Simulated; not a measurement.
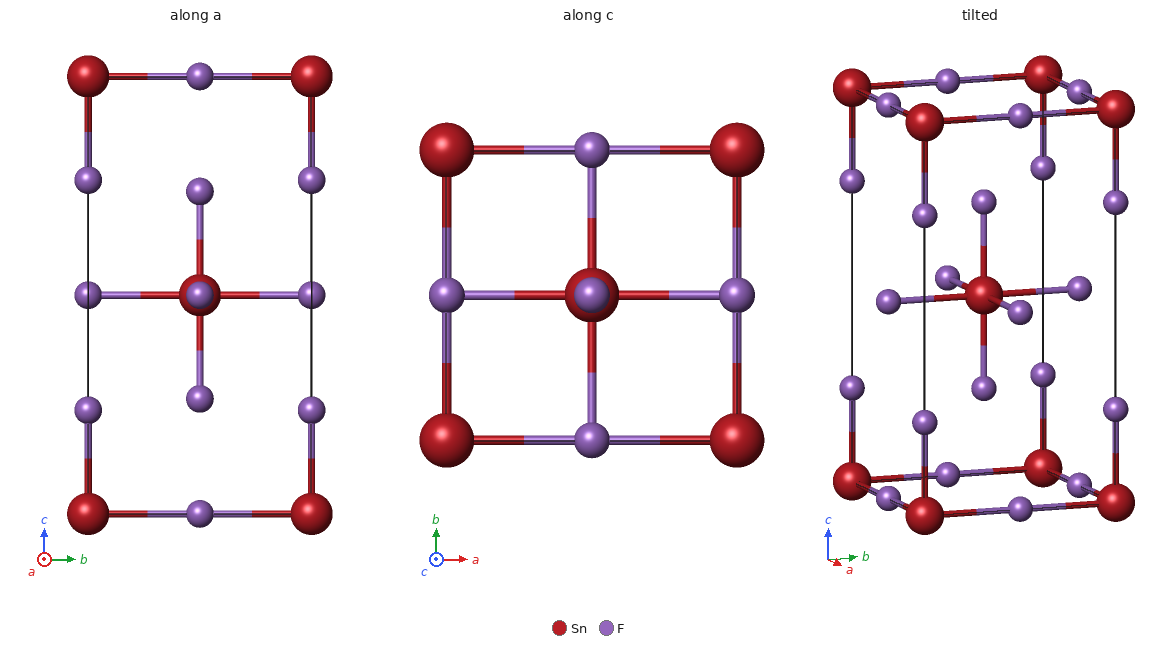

The figure gives a ball-and-stick picture of the atoms, viewed along the a axis, along the c axis and slightly off an axis. Lines trace the edges of the conventional unit cell.

Pairs joined by sticks: F–Sn up to 2.46 Å (cut-off distances).

**Which compound is drawn?**

SnF4. The cell holds 2 Sn, 8 F, counting shared atoms by their share.

**Identify the Bravais lattice.**

Body-centred tetragonal.

**Space group?**

I4/mmm (No. 139), with Sn on 2a, F on 4e and F on 4c.

**To which atoms is each Sn bonded?**

Six F in a distorted octahedral arrangement.

**Does the bonding give isolated units, chains, sheets or a framework?**

The contacts within bonding distance build SnF4 layers parallel to (001).

It goes back to a structure as deposited in the Crystallography Open Database. Earlier steps of the study may have refined or changed the cell and positions. A calculation with the program used it as input.

At this level of theory the cell isn't at rest (compressed, at 8 GPa and forces up to 0.6 eV/Å), so its distances can differ from those at equilibrium, the more so the softer the solid.

Time and hardware: the PBE single point behind this (5 atoms in its input) took 7.9 s (wall time) on one thread (processor not recorded). Command: `dft run input.yaml --threads 1 --pin off --max-ram 1331MiB --backend cpu --events-out ev --progress --plain --runs-dir out`. The program was a development build.
